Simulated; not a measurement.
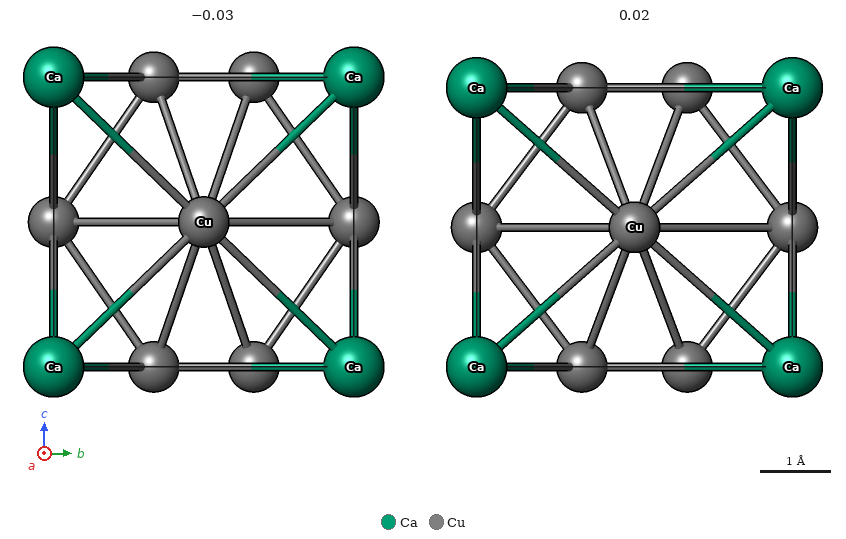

Crystalline CaCu5 (set up in P6/mmm), under biaxial strain in the a–b plane (c relaxed, atoms fixed by symmetry), with energies (extrapolated to zero smearing) counted from the relaxed crystal, which is the row at zero. The picture shows the first and the last member. The picture is a ball-and-stick view of the cell of the calculation, seen along the a axis.

Computed with an electronic-structure code: DFT PBE, scalar-relativistic, plane waves, PAW. Set-up: plane-wave cutoff 420 eV; k-point mesh 12 × 12 × 10; occupations gaussian; smearing width 0.1 eV; no spin polarisation; force threshold 0.008 eV/Å.

```json
{"strain": "−0.03", "energy (meV/atom)": "12.76", "a (Å)": "4.965", "c (Å)": "4.148"}
{"strain": "−0.02", "energy (meV/atom)": "?", "a (Å)": "?", "c (Å)": "?"}
{"strain": "−0.01", "energy (meV/atom)": "1.33", "a (Å)": "5.067", "c (Å)": "4.087"}
{"strain": "0.0", "energy (meV/atom)": "0.00", "a (Å)": "5.118", "c (Å)": "4.053"}
{"strain": "0.01", "energy (meV/atom)": "1.18", "a (Å)": "5.169", "c (Å)": "4.023"}
{"strain": "0.02", "energy (meV/atom)": "5.20", "a (Å)": "5.221", "c (Å)": "3.997"}
```

> Estimate the missing row from the others, and compare with the calculation.

A parabola through three neighbouring rows (−0.03, −0.01, 0.0) gives, with Lagrange weights, (0.3333)(12.76) + (1.0000)(1.33) + (−0.3333)(0.00) = 5.58 meV/atom. The calculation gives 5.32 meV/atom (a = 5.016 Å, c = 4.119 Å). The estimate is 0.26 meV/atom too high. From the first member to the last: Ca–Cu 2.866 → 3.014 Å, Cu–Cu 2.482 → 2.610 Å, Ca–Cu 3.235 → 3.288 Å.

The whole series:

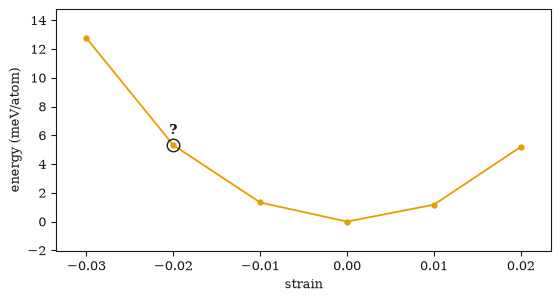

Wall times with 6 atoms in the input, where recorded: PBE single point, 38 s; PBE cell relaxation (5 runs), 2.5 to 3.9 min each. They ran on one thread of AMD EPYC 7R43 (Zen 3). Launch command: `dft run input.yaml --threads 1 --pin off --max-ram 2560MiB --backend cpu --events-out ev --progress --plain --runs-dir out`. Each time covers all that its run computed. The hosts were shared with other jobs. The program was a development build.
